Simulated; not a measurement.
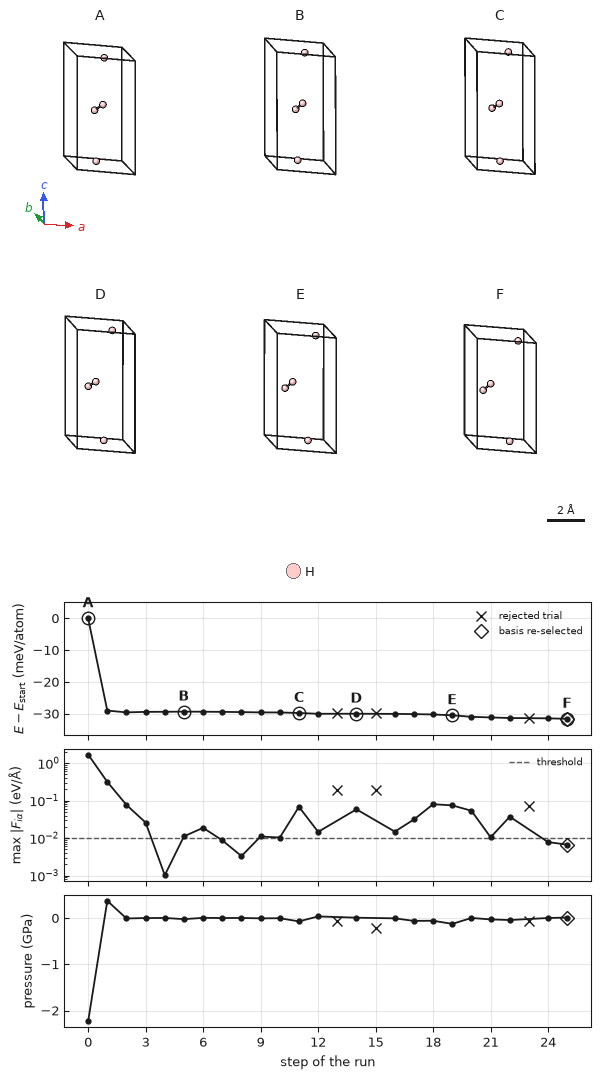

Frames of a relaxation of a crystal of H (set up in P1), marked on the history of the run. The picture is a ball-and-stick view of the cell of the calculation, seen slightly off an axis.

Case: all atoms moved at random, sigma 0.05 Å for each component, cell strained at random, sigma 0.03; relaxed back.

Level of theory: DFT PBE, scalar-relativistic, plane waves, PAW. Set-up: plane-wave cutoff 420 eV; k-point mesh 8 × 8 × 4; occupations gaussian; smearing width 0.05 eV; no spin polarisation; cell and atoms relaxed; force threshold 0.01 eV/Å; at most 80 steps.

What happens along the run?

The energy falls by 31.6 meV per atom in 21 accepted moves (25 points after the start). Largest force component: 1.7 eV/Å at the start, 0.0067 eV/Å at the end. Pressure: −2.23 GPa at the start and 0.01 GPa at the end. The line search rejected the trial steps at points 13, 15, 23 of the run, counted from 0. At 1 point the geometry stayed and the basis and grid were re-selected for the new cell (energy shift of 0.2 meV per atom at most each time). An H atom moves most relative to the cell: 0.90 Å along [−2 1 0]. The drawn cell changes as follows: a 3.416 → 3.450 Å (+1.0 %), b 3.461 → 3.472 Å (+0.3 %), c 6.439 → 6.244 Å (−3.0 %), γ 122.1° → 120.2°; the volume changes by +0.3 %. Near-neighbour distances that change, for instance: H–H 0.823 → 0.751 Å, H–H 0.801 → 0.751 Å. The space group stays P1 (No. 1). Energy changes below include the shifts from bases selected anew. From step 0 to 5: an H atom moves most (0.09 Å), volume +5.4 %, energy −29.3 meV per atom. From step 5 to 11: an H atom moves most (0.24 Å), volume −2.4 %, energy −0.4 meV per atom. From step 11 to 14: H atoms move most (0.25 Å), volume +0.8 %, energy −0.2 meV per atom. From step 14 to 19: an H atom moves most (0.27 Å), volume +0.9 %, energy −0.5 meV per atom. From step 19 to 25: an H atom moves most (0.15 Å), volume −4.2 %, energy −1.1 meV per atom.

```
step  E − E(0), meV/atom  largest force component, eV/Å  pressure, GPa  volume, Å³/atom                      note
   0                0.00                         1.6902          -2.23           16.121                          
   1              -29.00                         0.3157           0.37           16.255                          
   2              -29.56                         0.0765          -0.01           16.286                          
   3              -29.41                         0.0260           0.00           16.741                          
   4              -29.38                         0.0010           0.00           16.862                          
   5              -29.33                         0.0111          -0.02           16.992                          
   6              -29.36                         0.0188           0.01           16.967                          
   7              -29.40                         0.0087           0.00           16.924                          
   8              -29.48                         0.0033           0.00           16.840                          
   9              -29.57                         0.0110           0.00           16.746                          
  10              -29.59                         0.0103           0.00           16.727                          
  11              -29.76                         0.0682          -0.07           16.590                          
  12              -30.01                         0.0147           0.04           16.407                          
  13              -29.70                         0.1941          -0.06           16.737                  rejected
  14              -29.99                         0.0585           0.01           16.726                          
  15              -29.70                         0.1926          -0.22           17.038                  rejected
  16              -30.04                         0.0149           0.00           16.835                          
  17              -30.10                         0.0314          -0.06           16.924                          
  18              -30.23                         0.0800          -0.06           16.923                          
  19              -30.48                         0.0746          -0.12           16.880                          
  20              -30.97                         0.0535           0.00           16.580                          
  21              -31.15                         0.0105          -0.03           16.423                          
  22              -31.34                         0.0372          -0.04           16.251                          
  23              -31.49                         0.0716          -0.06           16.069                  rejected
  24              -31.44                         0.0078           0.00           16.165                          
  25              -31.59                         0.0067           0.01           16.165  same geometry, new basis
```

The PBE cell relaxation behind this (4 atoms in its input) took 76 s on one thread of Intel Xeon 6975P-C (Granite Rapids), with a peak memory of 0.44 GiB. Launch command: `dft run input.yaml --threads 1 --pin off --max-ram 2560MiB --backend cpu --events-out ev --progress --plain --runs-dir out`. The host was shared, and the program was a development build.
